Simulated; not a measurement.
Band-structure calculation of ScCuO2

System: ScCuO2 (4 atoms in the cell).
Method: DFT LDA, scalar-relativistic, plane waves, PAW, no spin polarisation.

The structure derives from an entry of the Crystallography Open Database. Figures and captions count atoms from 1; the log counts them from 0 in places.

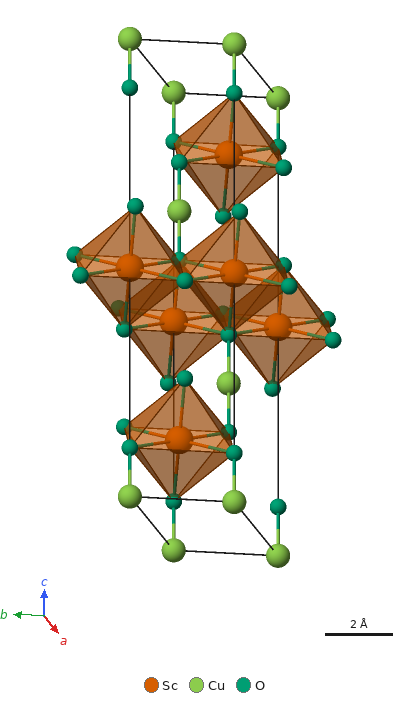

**Figure 1.** The input geometry (polyhedral view of the cell 3 times as large as that of the calculation, set on its symmetry axes, seen at an oblique angle; polyhedra are completed across the faces of the cell). An atom can appear more than once, as a periodic image.

Summary

```json
{"quantity": "outcome", "value": "converged"}
{"quantity": "space group (tolerance 0.01 Å)", "value": "R-3m (166)"}
{"quantity": "electrons treated", "value": "42"}
{"quantity": "free energy", "value": "−9759.9824 eV"}
{"quantity": "Fermi energy", "value": "10.850 eV"}
{"quantity": "gap on the k-point mesh", "value": "2.18 eV"}
{"quantity": "gap on the band path", "value": "2.18 eV"}
{"quantity": "pressure", "value": "0.00 GPa"}
{"quantity": "largest force (length of the vector)", "value": "0.001 eV/Å"}
{"quantity": "hardware", "value": "1 thread of Arm Neoverse V1, 24 GiB of memory available, shared host"}
{"quantity": "wall time", "value": "78 s"}
{"quantity": "peak memory", "value": "0.71 GiB"}
```

Input
```yaml
crystal:
  lattice:
    - [1.5836673384, 0.9143307641, 5.5855180728]
    - [-1.5836673384, 0.9143307641, 5.5855180728]
    - [0.0, -1.8286615282, 5.5855180728]
  atoms:
    - { symbol: Sc, position: [0.5, 0.5, 0.5] }
    - { symbol: Cu, position: [0.0, 0.0, 0.0] }
    - { symbol: O, position: [0.1067194999, 0.1067194999, 0.1067194999] }
    - { symbol: O, position: [0.8932805001, 0.8932805001, 0.8932805001] }
basis:
  ecutwfc: 420
kpoints:
  mp_grid: { grid: [12, 12, 12] }
  band_path:
    path:
      - [[0.0, 0.0, 0.0], [0.5, 0.5, 0.5], [0.81546893, 0.18453107, 0.5]]
      - [[0.5, -0.18453107, 0.18453107], [0.5, 0.0, 0.0], [0.0, 0.0, 0.0], [0.34226553, -0.34226553, 0.0]]
      - [[0.65773447, 0.0, 0.34226553], [0.5, 0.0, 0.5], [0.0, 0.0, 0.0]]
    npoints: 14
hamiltonian:
  xc: lda
scf:
  occupations: { method: gaussian, width: 0.02 }
  n_extra_bands: 10
output:
  forces: true
  stress: true
  eigenvalues: true
  populations: true
  dos: { projected: true, de: 0.02, nscf_kmesh: { grid: [18, 18, 18] } }
  bader: true
  write_density: true
  write_potential: true
  elf: true
  volumetric_format: npy
```

Run as:
```bash
dft run input.yaml --threads 1 --pin off --max-ram 2560MiB --backend cpu --events-out ev --progress --plain --runs-dir out
```

Output
```
basis.fft_grid_basis auto: the FFT boxes are laid along the combinations [[1, -1, 0], [0, 1, 0], [0, -1, 1]] of the cell's own vectors, 3.167, 5.877 and 3.167 Å long. The dense box has 24×40×24 points. Along the cell's own vectors, as sized, it would have 40×40×40, 2.78 times as many. Of the 12 symmetry operations that the crystal satisfies within crystal.symmetry.tolerance (time reversal apart; of a slab, those that keep its plane) the dense box along the cell's own vectors carries 12, and the one as laid loses 8 of those. basis.fft_grid_basis: typed keeps the cell's own vectors: state it where this run's energies or levels are differenced outside the engine with another run's, or held beside a run that keeps those vectors. Those combinations have planes normal to reciprocal vector 3, as the cell's own vectors have. Each planar average written beside output.write_density, output.write_potential has a row for each plane of the box: 24. The volumetric files lie along those combinations, not along the cell's own vectors: a cube or XSF file states them, and fields.json those of NumPy files.
scf.n_extra_bands = 10 over 21 filled bands (N_el = 42.0): the run solves 31 bands
Engine: dft, aarch64-unknown-linux-gnu
Pseudopotentials: kind: paw
Pseudopotential: Sc, paw, valence charge 11, recommended cutoff 420 eV (normal), Sc.paw
Pseudopotential: Cu, paw, valence charge 19, recommended cutoff 420 eV (normal), Cu.paw
Pseudopotential: O, paw, valence charge 6, recommended cutoff 420 eV (normal), O.paw
Functional definition: SPW92
  exchange = slater_x
  correlation = pw_c
Crystal: 4 atoms, lattice volume = 48.527 Å³
Basis set: ecut = 420 eV, 961 PW (Γ), FFT grids on a1−a2, a2, −a2+a3
Bands: 31, of which v1, the nominal top of the filled ones, is band 21 counted from 1 (20 counted from 0)
Symmetry: 12 space group operations
Space group: R-3m (ITA 166), of the structure as read, at distance tolerance 3.6e-5 Å
k-points: 189 of 1728
Non-local potential: Sc, projectors of the file, l = 0: 3, l = 1: 2, l = 2: 3, l = 3: 1
Non-local potential: Cu, projectors of the file, l = 0: 3, l = 1: 2, l = 2: 3, l = 3: 1
Non-local potential: O, projectors of the file, l = 0: 2, l = 1: 2, l = 2: 1
PAW form: soft (Blöchl's): semilocal exchange-correlation on the pseudo side does not see the compensation charge
PAW frozen core: Sc, regenerated for the run's functional, and the local potential with it (the file was generated under x = pbe(κ = 0.804, μ = 0.2195149727645171), c = pbe(β = 0.06672455060314922))
PAW frozen core: Cu, regenerated for the run's functional, and the local potential with it (the file was generated under x = pbe(κ = 0.804, μ = 0.2195149727645171), c = pbe(β = 0.06672455060314922))
PAW frozen core: O, regenerated for the run's functional, and the local potential with it (the file was generated under x = pbe(κ = 0.804, μ = 0.2195149727645171), c = pbe(β = 0.06672455060314922))
PAW one-centre angular grid: Sc, 590 points (default); XC on 64 Gauss nodes
PAW one-centre angular grid: Cu, 590 points (default); XC on 64 Gauss nodes
PAW one-centre angular grid: O, 110 points (default); XC on 64 Gauss nodes
Initial density: superposition of atomic densities (neutral atoms: chi_scale 0, normalization atom), corrected by the library's trained network
Initial wavefunctions: pseudopotential atomic-orbital guess
Functional: x = slater, c = lda
SCF iter   1: F=—  HF=-9760.019119 eV  |F-HF|=—  |Δ(HF+E_count)|=         —  Δρ=2.04e-2  dr2=1.51e-1  ethr=1.77e-3  ⟨swp⟩=5.3  Hψ=21125  notcnv=0  defer=50
preconditioner: auto → none  [insulator: Δε(μ)=2.036 eV  Ē_g=16.189 eV  σ=0.020 eV  W_gap=1.00  n_scr=16 (ndim 8)  ℏωp=30.2 eV  f_vac=0.012  D(μ)=0.00/eV (n_scr^D=0)  ε∞_Penn≈4.5]
SCF iter   2: F=—  HF=-9760.020816 eV  |F-HF|=—  |Δ(HF+E_count)|=   1.70e-3  Δρ=2.13e-2  dr2=1.62e-1  ethr=3.60e-4  ⟨swp⟩=2.0  Hψ=11152  notcnv=0  defer=535
SCF iter   3: F=—  HF=-9759.984061 eV  |F-HF|=—  |Δ(HF+E_count)|=   3.68e-2  Δρ=5.64e-3  dr2=8.53e-3  ethr=3.60e-4  ⟨swp⟩=2.2  Hψ=8748  notcnv=0  defer=535
SCF iter   4: F=—  HF=-9759.982664 eV  |F-HF|=—  |Δ(HF+E_count)|=   1.40e-3  Δρ=2.12e-3  dr2=8.64e-4  ethr=2.03e-5  ⟨swp⟩=2.0  Hψ=9247  notcnv=0  defer=545
SCF iter   5: F=—  HF=-9759.982409 eV  |F-HF|=—  |Δ(HF+E_count)|=   2.55e-4  Δρ=3.88e-4  dr2=4.62e-5  ethr=2.06e-6  ⟨swp⟩=2.0  Hψ=9796  notcnv=0  defer=545
SCF iter   6: F=—  HF=-9759.982393 eV  |F-HF|=—  |Δ(HF+E_count)|=   1.55e-5  Δρ=4.10e-5  dr2=7.91e-7  ethr=1.10e-7  ⟨swp⟩=2.0  Hψ=6206  notcnv=0  defer=545
SCF iter   7: F=-9759.982393 eV  HF=-9759.982393 eV  |F-HF|=5.62e-8  |Δ(HF+E_count)|=   1.70e-7  Δρ=1.26e-5  dr2=6.03e-8  ethr=2.38e-10  ⟨swp⟩=11.2  Hψ=36098  notcnv=0
SCF 1 converged in 7 iterations: F = -9759.982393 eV  dr2 = 6.03e-8
  greatest PAW one-centre occupation: 1.000 electrons in one spin orbital (limit 2), on the Cu atom at site 1 (counted from 0), in its partial waves of l = 0
NSCF: frozen V_eff on 101 k-points
NSCF: frozen V_eff on 580 k-points
SCF converged after 7 iterations
Free energy (F): -9759.982393 eV
Harris-Foulkes:  -9759.982393 eV  (|F-HF|=5.62e-8)
Internal energy: -9759.982393 eV  (E = F + TS)
E sigma→0 (E₀):  -9759.982393 eV
Fermi energy:    10.850214 eV
--- Per-component energies (eV) ---
  E_band       = -611.934130
  E_kinetic    = 914.723620
  E_local      = -6495.947707  (includes V_loc(G=0)·N_el)
  E_nonlocal   = 580.371520
  E_hartree    = 2733.128313
  E_xc         = -338.511951
  E_vxc        = -432.285039  (∫ρ·V_xc dr)
  E_paw        = -2798.984862  (= ΣΔE_a)
  E_vpaw       = -645.040839  (= ΣTr[D̂ρ^β])
  E_aug_tail   = 0.005259  (compensation charges beyond the density's cutoff)
  E_ewald      = -4355.715011
  E_core_change = 0.948426  (= ΣΔE_core)
  E_smearing   = -0.000000  (= −TS)
  E_closure    = -0.000000  (closes the sum)
  Σ components = -9759.982393   (vs F -9759.982393, Δ=0.00e0)
--- Forces (eV/Å), atoms counted from 1 ---
  atom   1  Sc     0.00000000     0.00000000    -0.00000000
  atom   2  Cu     0.00000000     0.00000000    -0.00000000
  atom   3  O     -0.00000000     0.00000000    -0.00097701
  atom   4  O      0.00000000    -0.00000000     0.00097701
  max |Σ_I F_I| component: 4.63e-18 eV/Å
--- Stress (GPa, compression-positive) ---
        0.003489       0.000000       0.000000
        0.000000       0.003489       0.000000
        0.000000       0.000000       0.005229
  P = ⅓ Tr σ = 0.0041 GPa (0.041 kbar)
--- Band table (eV; the first three rows and the last of 189) ---
  k-point 0: bands = ["-100.7167", "-58.7748", "-58.4383", "-58.4383", "-38.2184", "-17.3553", "-16.9306", "-16.9306", "-8.8385", "-7.3484", "2.7996", "5.0999", "5.0999", "6.4914", "6.6888", "7.6058", "7.6058", "8.3714", "8.3714", "8.7866", "8.7866", "12.5232", "13.2654", "13.2654", "14.2573", "16.6626", "16.6626", "16.8561", "19.4542", "23.2611", "25.7992"]
  k-point 1: bands = ["-100.7167", "-58.7748", "-58.4387", "-58.4384", "-38.2129", "-17.3412", "-16.9882", "-16.9396", "-8.7561", "-7.3881", "2.8875", "4.9661", "5.1450", "6.5897", "6.6439", "7.5000", "7.5383", "8.3610", "8.4062", "8.8051", "8.8180", "12.6224", "13.2415", "13.3742", "14.2525", "16.2021", "16.6388", "17.4857", "19.5599", "23.3945", "24.5524"]
  k-point 2: bands = ["-100.7166", "-58.7747", "-58.4396", "-58.4387", "-38.1979", "-17.3038", "-17.1394", "-16.9641", "-8.5362", "-7.4943", "3.1315", "4.7363", "5.2690", "6.2449", "6.8006", "7.2401", "7.5667", "8.3467", "8.4933", "8.8757", "8.8997", "12.8547", "13.1934", "13.6519", "14.2233", "15.8734", "16.5838", "18.2781", "19.8420", "22.1127", "23.9584"]
  k-point 188: bands = ["-100.7167", "-58.7748", "-58.4383", "-58.4383", "-38.2183", "-17.3596", "-16.9307", "-16.9307", "-8.6128", "-7.6465", "4.1776", "4.6421", "5.3750", "5.3750", "6.7317", "6.7317", "6.7673", "8.3771", "8.3771", "9.5534", "9.5534", "13.2269", "13.2269", "13.7425", "14.0556", "16.0322", "16.4437", "16.4437", "19.2460", "24.6261", "25.8751"]
--- Löwdin populations: 4 sites ---
  site symbol       q [e]
     0     Sc      9.9411
     1     Cu     18.4012
     2      O      6.7577
     3      O      6.7577
  spilling = 0.003389 (of n_electrons = 42.000000)
--- Bader charges: 4 sites ---
  site symbol  charge [e]  shift [e]
     0     Sc      1.9792     0.0012
     1     Cu      0.5399     0.0065
     2      O     -1.2595     0.0039
     3      O     -1.2596     0.0039
  estimated error of the sums over rays = 5.4e-4 e
```

File bader_charges.tsv
```
# site	symbol	x_ang	y_ang	z_ang	partial_charge_e	electrons	volume_ang3	relative_density_drop	shared_charge_e	partial_wave_shift_e
# quadrature_error_electrons = 5.4e-4
0	Sc	0.0000	0.0000	8.3783	1.97919	19.02081	8.38	-	1.97919	0.00123
1	Cu	0.0000	0.0000	0.0000	0.53992	28.46008	15.68	-	0.53992	0.00654
2	O	0.0000	0.0000	1.7883	-1.25954	9.25954	12.24	-	-1.25954	0.00389
3	O	0.0000	0.0000	14.9683	-1.25956	9.25956	12.24	-	-1.25956	0.00389
```

File populations.tsv
```
# site	symbol	l	j	q
# orbitals = lowdin
# n_electrons = 42.000000
# spilling = 0.003389
0	Sc	0_3S	-	1.957451
0	Sc	0_4S	-	0.393852
0	Sc	1_3P	-	5.987952
0	Sc	2_3D	-	1.601838
1	Cu	0_3S	-	1.996740
1	Cu	0_4S	-	0.759933
1	Cu	1_3P	-	5.998375
1	Cu	2_3D	-	9.646201
2	O	0_2S	-	1.716109
2	O	1_2P	-	5.041542
3	O	0_2S	-	1.716109
3	O	1_2P	-	5.041542
```

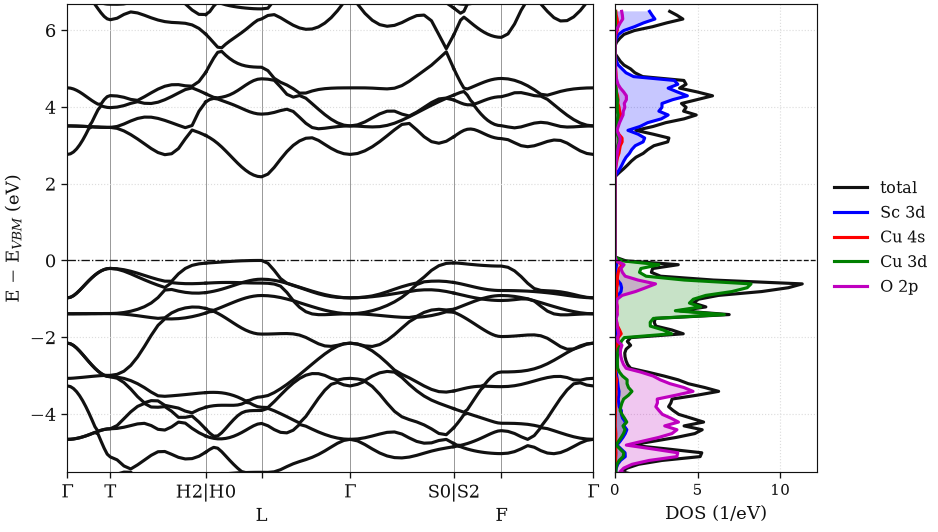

**Figure 2.** Band structure along Γ–T–H2|H0–L–Γ–S0|S2–F–Γ and density of states (projected on Löwdin-orthogonalised atomic shells), with energies from the valence-band top. There is a gap of 2.18 eV on this path, direct, at L.

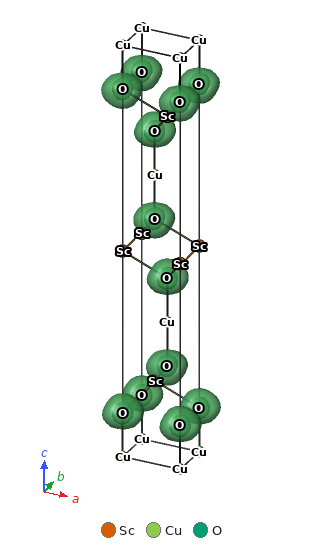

**Figure 3.** Isosurface of the ELF at 0.75 (green), seen slightly off an axis. Core shells and regions of very low density are left out. Sticks mark near contacts. The outline is the cell set on symmetry axes. Along the contacts the grid gives the following. Cu–O (1.79 Å): the ELF is about 0.25 at the midpoint. Sc–O (2.09 Å): the ELF peaks at about 0.85 in the valence shell of O, 0.6 Å from its nucleus, and drops to about 0.15 between the two atoms. The fields are those of the smooth PAW valence density.

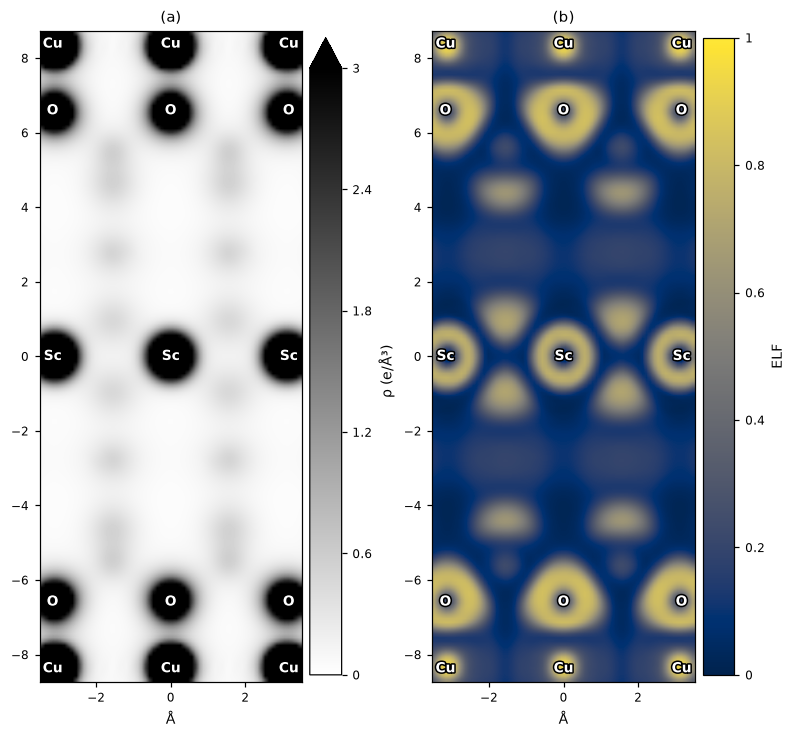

**Figure 4.** (a) valence pseudo-density; (b) ELF on the (100) plane of the conventional cell. Cu–O (1.79 Å): ρ at the midpoint is about 0.97 e/Å³; the ELF is about 0.25 at the midpoint. Away from the nuclei the density in this plane falls to 0.04 e/Å³ at its lowest. The strong features right at Sc and Cu lie inside the PAW spheres (semicore, d or f shells) and say nothing about bonding.

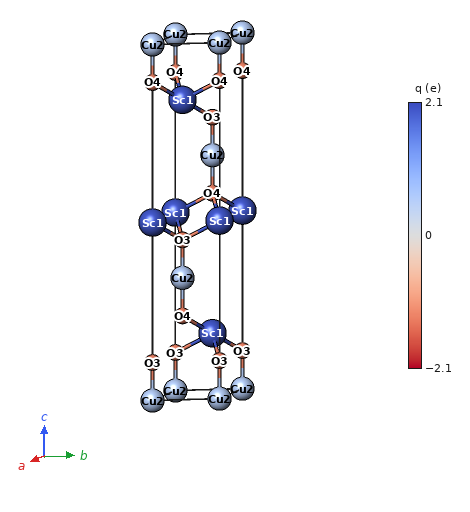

**Figure 5.** Bader charges, as the colour of each atom (ball-and-stick view of the cell 3 times as large as that of the calculation, set on its symmetry axes, seen slightly off an axis; atoms are numbered from 1 in the order of the input). By element: Sc +1.98, Cu +0.54 and O −1.26 e.
